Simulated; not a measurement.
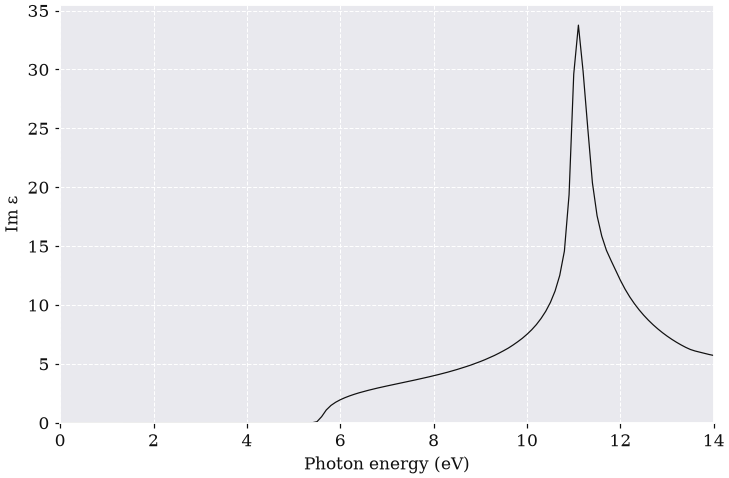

Imaginary part of the dielectric function from interband transitions, 18×18×18 mesh, 0.1 eV broadening.

System: C, space group Fd-3m, 2 atoms in the cell.

```cif
data_structure
_symmetry_space_group_name_H-M 'Fd-3m:1'
_symmetry_Int_Tables_number 227
_cell_length_a 3.5538
_cell_length_b 3.5538
_cell_length_c 3.5538
_cell_angle_alpha 90.000
_cell_angle_beta 90.000
_cell_angle_gamma 90.000
_cell_volume 44.88
loop_
_atom_site_label
_atom_site_type_symbol
_atom_site_symmetry_multiplicity
_atom_site_Wyckoff_symbol
_atom_site_fract_x
_atom_site_fract_y
_atom_site_fract_z
_atom_site_occupancy
C1 C 8 a 0.50000 0.00000 0.50000 1
```

Computed with an electronic-structure code: DFT PBEsol, scalar-relativistic, plane waves, PAW, no spin polarisation, 12×12×12 k mesh, Gaussian smearing of 0.01 eV.

**Where does absorption set in?**

The smallest direct gap is 5.57 eV; Im ε reaches a twentieth of its peak at about 5.9 eV.

**Is the response isotropic?**

All three diagonal components agree, so the response is isotropic.

**Where are the main peaks of Im ε?**

The most prominent peaks of Im ε lie at 11.1 eV (34).

Independent particles: no excitons or local fields.

Run time: the PBEsol single point behind this (2 atoms in its input) took 8.9 s of wall time on one thread of Intel Xeon Platinum 8488C (Sapphire Rapids), with a peak memory of 0.62 GiB. Command: `dft run input.yaml --threads 1 --pin off --max-ram 3072MiB --backend cpu --events-out ev --progress --plain --runs-dir out`. The host was shared, and the program was a development build.
